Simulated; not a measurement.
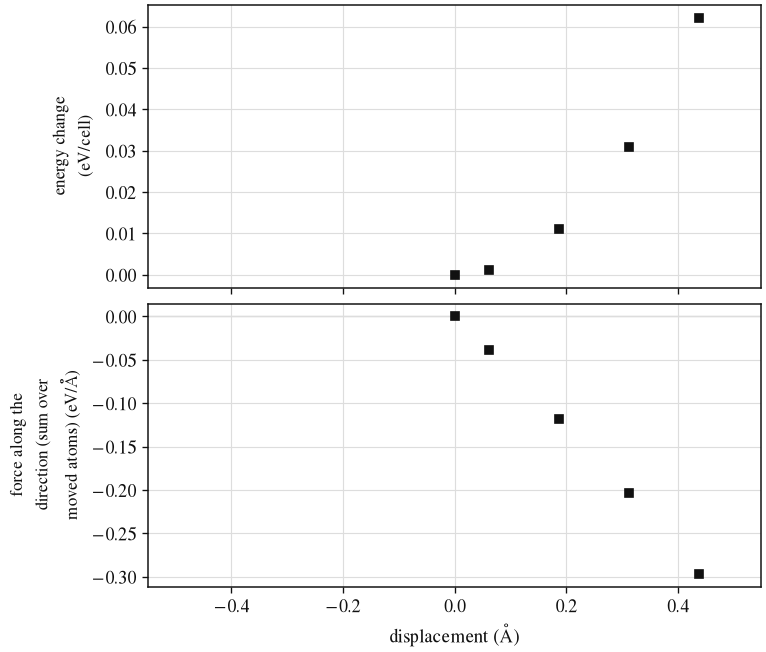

The plot gives the computed energy change and force along the direction (sum over moved atoms) against displacement for CsBr, space group Pm-3m (No. 221).

Structure:
```xyz
2
Lattice="4.2860 0.0000 0.0000 0.0000 4.2860 0.0000 0.0000 0.0000 4.2860" Properties=species:S:1:pos:R:3 pbc="T T T"
Cs    0.0000    0.0000    0.0000
Br    2.1430    2.1430    2.1430
```

Calculation: all atoms of one element of a crystal moved along a line, all else fixed, by plane-wave density functional theory with PAW datasets, free energies less that of the undisturbed cell; scalar-relativistic. Level: LDA, no spin polarisation.

| setting | value |
| --- | --- |
| wave cutoff | 420 eV |
| k mesh | 6×6×6 |
| occupations | Gaussian |
| smearing width | 0.05 eV |
| k shift | (0, 0, 0) (mesh steps) |
| start | as given |
| moved element | Cs |
| direction | (0, 1, 0) (Cartesian unit vector) |

The points at displacement −0.375, −0.125, 0.25 and 0.5 follow from computed ones by symmetry.

The points at displacement −0.5000 Å, −0.3750 Å, −0.2500 Å, −0.1250 Å, 0.1250 Å, 0.2500 Å, 0.3750 Å and 0.5000 Å are left out of the plot. What values does the calculation give there?

```tsv
displacement (Å)	energy change (eV/cell)	force along the direction (sum over moved atoms) (eV/Å)
-0.5000	0.0823	0.3460
-0.3750	0.0452	0.2490
-0.2500	0.0197	0.1601
-0.1250	0.0049	0.0781
0.1250	0.0049	-0.0781
0.2500	0.0197	-0.1601
0.3750	0.0452	-0.2490
0.5000	0.0823	-0.3460
```

Note: reference crystal is not relaxed.

Cost: 9 of the runs behind this (LDA single point; inputs of 2 atoms) took 1.4 to 4 s of wall time each (median 4 s), on one thread (processor not recorded). The program was a development build.
